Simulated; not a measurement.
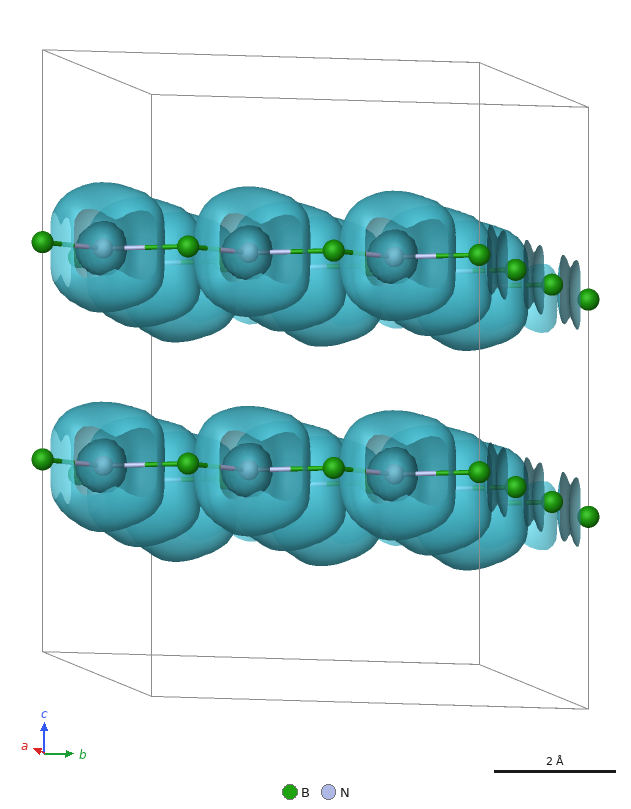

BN (slab). Isosurface of the electron localisation function at 0.65 (cyan), seen at an oblique angle. Core shells and regions of very low density are left out. Sticks mark near contacts.

Computed with DFT PBE+D3(BJ), scalar-relativistic, plane waves, PAW.

In a PAW calculation such maps are meaningful between the atoms, not at the nuclei.

Input

```
crystal:
  lattice:
    - [2.5087620658, 0.0, 0.0]
    - [-1.2543810329, 2.172651681, 0.0]
    - [0.0, 0.0, 32.6]
  atoms:
    - { symbol: B, position: [0.0, 0.0, 0.4493865031] }
    - { symbol: "N", position: [0.6666666667, 0.3333333333, 0.4493865031] }
    - { symbol: B, position: [0.0, 0.0, 0.5506134969] }
    - { symbol: "N", position: [0.6666666667, 0.3333333333, 0.5506134969] }
  periodic: [true, true, false]
basis:
  ecutwfc: 420
kpoints:
  mp_grid: { grid: [12, 12, 1] }
  band_path:
    path:
      - [0, 0, 0]
      - [0.5, 0, 0]
      - [0.3333333333333, 0.3333333333333, 0]
      - [0, 0, 0]
    npoints: 8
hamiltonian:
  xc: pbe
  dispersion: d3bj
scf:
  occupations: { method: gaussian, width: 0.02 }
output:
  forces: true
  stress: true
  eigenvalues: true
  write_density: true
  write_potential: true
  elf: true
  volumetric_format: npy
relax:
  adjacent_minimum: "off"
  f_tol: 0.01
  max_steps: 50
  constraints: [{ sites: [0, 2], fix: xy }]
```

Run with:

```sh
dft run input.yaml --threads 1 --pin off --max-ram 3072MiB --backend cpu --events-out ev --progress --plain --runs-dir out
```

The fields are those of the relaxed geometry.

**Describe the localisation domains.**

The surface consists of two regions on N in which the atom's valence shell and bonds are merged, counted in one cell of 4 atoms. Counts are for one cell; the picture repeats the cell along the surface.

Values along some short contacts:
B–N (1.45 Å): the ELF peaks at about 0.95 between the atoms, as expected for a shared but strongly polarised pair.

The PBE+D3(BJ) relaxation behind this (4 atoms in its input) took 25 s of wall time on one thread (processor not recorded). The program was a development build.
